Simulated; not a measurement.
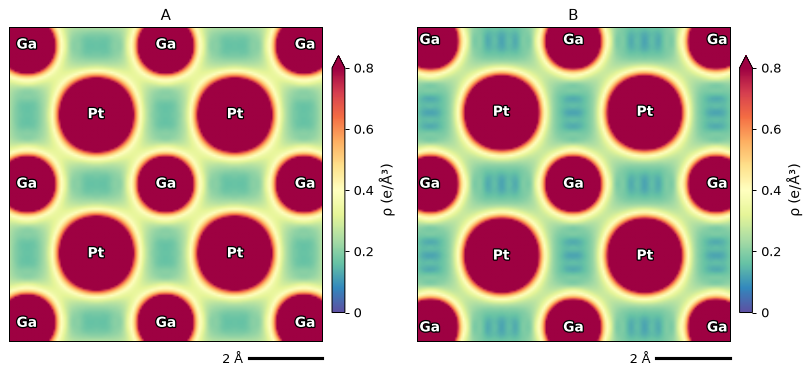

GaPt3. The valence electron density of two cells that differ in size, on the (001) plane of each (indices in the axes of the calculation cell), at one length scale and on one colour scale; one has 13.5 and the other 14.9 Å³ an atom.

Space group Pm-3m; a structure taken from a database or generated by program, which may or may not match a known phase; computed without spin polarisation.

Computed with DFT PBE, scalar-relativistic, plane waves, PAW.

In a PAW calculation such maps are meaningful between the atoms, not at the nuclei.

Q: Which is the denser cell? Describe the effect of the change.

A: Panel A is the smaller cell, by 9 % in volume. From the larger cell to the smaller, the shortest Ga–Pt contact goes from 2.76 to 2.67 Å, and the density at its midpoint from 0.31 to 0.36 e/Å³; the pressure goes from 7 to 39 GPa.

Timing: two timed runs behind this (PBE single point; inputs of 4 atoms) took 19 s of wall time each, on one thread of Intel Xeon at 2.5 GHz (Skylake/Cascade Lake). The hosts were shared, so the times are rough. The program was a development build.
